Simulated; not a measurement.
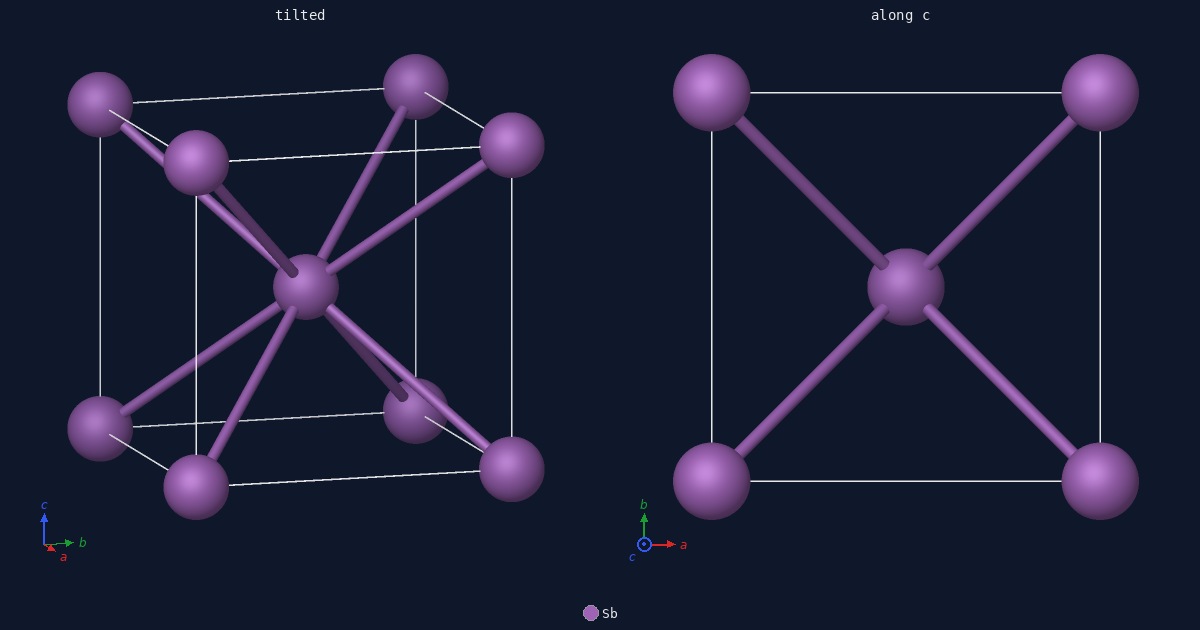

The crystal in a ball-and-stick representation, seen slightly off an axis and along the c axis. One conventional unit cell is framed, with atoms on its boundary repeated.

Treated as bonds: Sb–Sb up to 3.39 Å (cut-off distances).

Q: Count the atoms in the cell.

A: 2 (antimony), counting shared atoms by their share.

Q: Give the crystal system and centring.

A: Body-centred cubic.

Q: Give the space group.

A: Im-3m (No. 229), with Sb on 2a.

The model was built from a structure listed in the Materials Project. The cell was then strained or its atoms displaced on purpose. A calculation with the program used it as input.

At this level of theory the cell isn't at rest (stretched, at -5 GPa), so its distances can differ from those at equilibrium, the more so the softer the solid.

The PBEsol single point behind this took 5.8 s of wall time on one thread (processor not recorded). Launch command: `dft run input.yaml --threads 1 --pin off --max-ram 1331MiB --backend cpu --events-out ev --progress --plain --runs-dir out`. The program was a development build.
